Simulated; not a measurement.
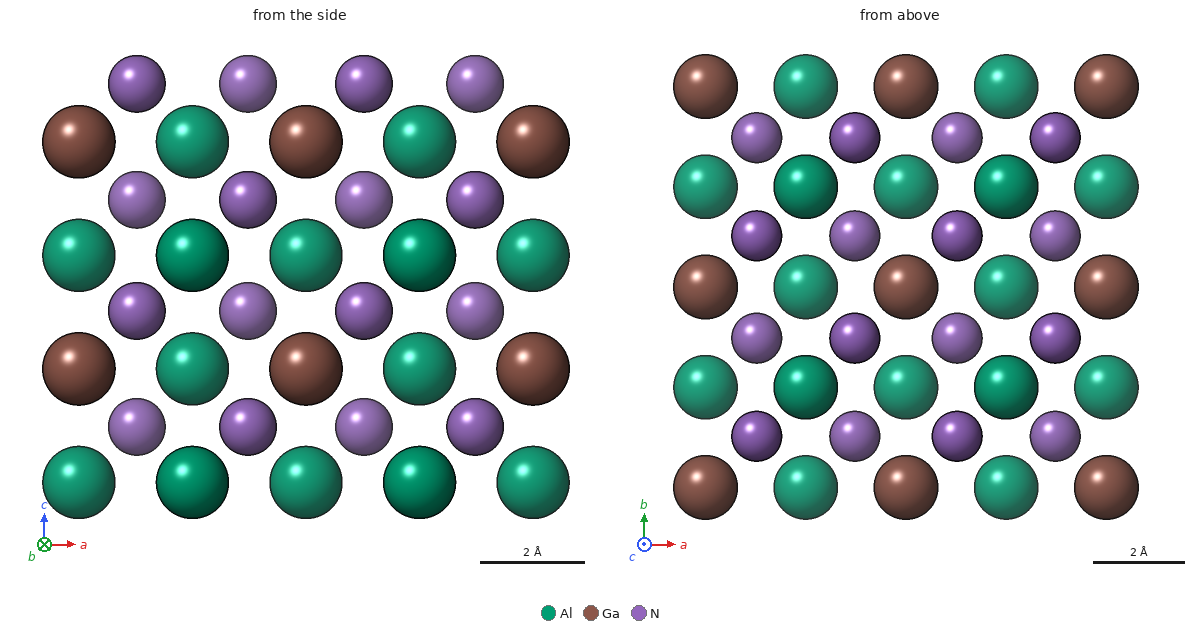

A spheres-only picture of a periodic slab, seen from the side and from above. The surface normal points up in side views; the vacuum is left out. 2×2 cells are drawn in the plane, with atoms at the edges repeated.

The cell holds 6 Al, 2 Ga, 8 N.

Q: Which atoms form the outer planes?

A: The top face ends in N, the bottom face in Al. The faces differ, so the slab can carry a dipole.

Q: Give the thickness from the bottom atom to the top atom.

A: About 8 Å from the lowest to the highest atom.

Q: State the number of planes and their content from above.

A: Eight planes: N / AlGa / N / Al / N / AlGa / N / Al.

It goes back to a structure listed in the Materials Project. The crystal was then opened or pressed together across a cut. The program was used for an electronic-structure calculation on it.

At this level of theory the run's own cell isn't at rest (forces up to 2.0 eV/Å), so its distances can differ from those at equilibrium, the more so the softer the solid.

Time and hardware: the PBEsol single point behind this (16 atoms in its input) needed 28 s of wall time on 2 threads of Intel Xeon Platinum 8259CL (Skylake/Cascade Lake), with a peak memory of 0.68 GiB. The host was shared with other jobs. The program was a development build.
